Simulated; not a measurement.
Input

```
crystal:
  lattice:
    - [-4.624327117, 4.624327117, 4.624327117]
    - [4.624327117, -4.624327117, 4.624327117]
    - [4.624327117, 4.624327117, -4.624327117]
  atoms:
    - { symbol: La, position: [0.0, 0.0, 0.0] }
    - { symbol: Sb, position: [0.3403687948, 0.1570966207, 0.4974654155] }
    - { symbol: Sb, position: [0.6596312052, 0.8429033793, 0.5025345845] }
    - { symbol: Sb, position: [0.6596312052, 0.1570966207, 0.8167278259] }
    - { symbol: Sb, position: [0.3403687948, 0.8429033793, 0.1832721741] }
    - { symbol: Sb, position: [0.1832721741, 0.3403687948, 0.8429033793] }
    - { symbol: Sb, position: [0.8167278259, 0.6596312052, 0.1570966207] }
    - { symbol: Sb, position: [0.5025345845, 0.6596312052, 0.8429033793] }
    - { symbol: Sb, position: [0.4974654155, 0.3403687948, 0.1570966207] }
    - { symbol: Sb, position: [0.8429033793, 0.5025345845, 0.6596312052] }
    - { symbol: Sb, position: [0.1570966207, 0.4974654155, 0.3403687948] }
    - { symbol: Sb, position: [0.8429033793, 0.1832721741, 0.3403687948] }
    - { symbol: Sb, position: [0.1570966207, 0.8167278259, 0.6596312052] }
    - { symbol: Os, position: [0.0, 0.0, 0.5] }
    - { symbol: Os, position: [0.5, 0.5, 0.5] }
    - { symbol: Os, position: [0.0, 0.5, 0.0] }
    - { symbol: Os, position: [0.5, 0.0, 0.0] }
basis:
  ecutwfc: 420
kpoints:
  mp_grid: { grid: [6, 6, 6] }
  band_path:
    path:
      - [[0.0, 0.0, 0.0], [0.5, -0.5, 0.5], [0.0, 0.0, 0.5], [0.0, 0.0, 0.0], [0.25, 0.25, 0.25], [0.5, -0.5, 0.5]]
      - [[0.25, 0.25, 0.25], [0.0, 0.0, 0.5]]
    npoints: 10
hamiltonian:
  xc: lda
scf:
  occupations: { method: gaussian, width: 0.1 }
  n_extra_bands: 42
output:
  forces: true
  stress: true
  eigenvalues: true
  populations: true
  dos: { projected: true, de: 0.02, nscf_kmesh: { grid: [9, 9, 9] } }
  bader: false
  write_density: true
  write_potential: true
  elf: true
  volumetric_format: npy
```

Command:

```sh
dft run input.yaml --threads 8 --pin off --max-ram 22528MiB --backend cpu --events-out ev --progress --plain --runs-dir out
```

Below, planes, directions and counts refer to the conventional cell (a = 9.25 Å, b = 9.25 Å, c = 9.25 Å, α = 90.00°, β = 90.00°, γ = 90.00°).

Space group Im-3; a structure from a database of computed crystals, not necessarily the ambient phase; computed without spin polarisation.

Theory: DFT LDA, scalar-relativistic, plane waves, PAW.

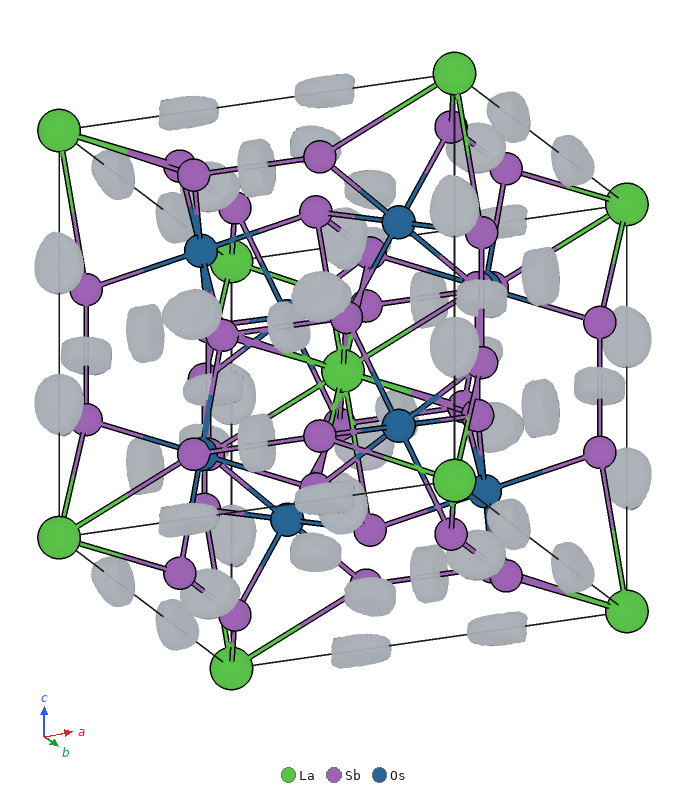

LaSb12Os4. Isosurface of the electron localisation function at 0.55 (grey), seen at an oblique angle. Core shells and regions of very low density are left out. Sticks mark near contacts.

Core electrons are frozen (PAW), and the valence fields are smoothed inside the atomic spheres.

Where are the electrons localised?

Answer. At this value the surface marks out 24 regions between bonded Sb–Sb atoms, counted in one cell of 34 atoms. Any copies at cell faces, edges or corners count once.

Values along the shortest contacts:
Sb–Os (2.60 Å): the ELF is about 0.45 at the midpoint. Sb–Sb (2.91 Å): the ELF peaks at about 0.65 between the atoms.

Does the calculation make it a metal, or give it a gap?

Answer. It has no gap at the Fermi level at this level of theory.

The LDA single point behind this (17 atoms in its input) took 40 s of wall time on 8 threads of Intel Xeon Platinum 8488C (Sapphire Rapids), with a peak memory of 4.3 GiB. The host was shared, so the time is rough. The program was a development build.
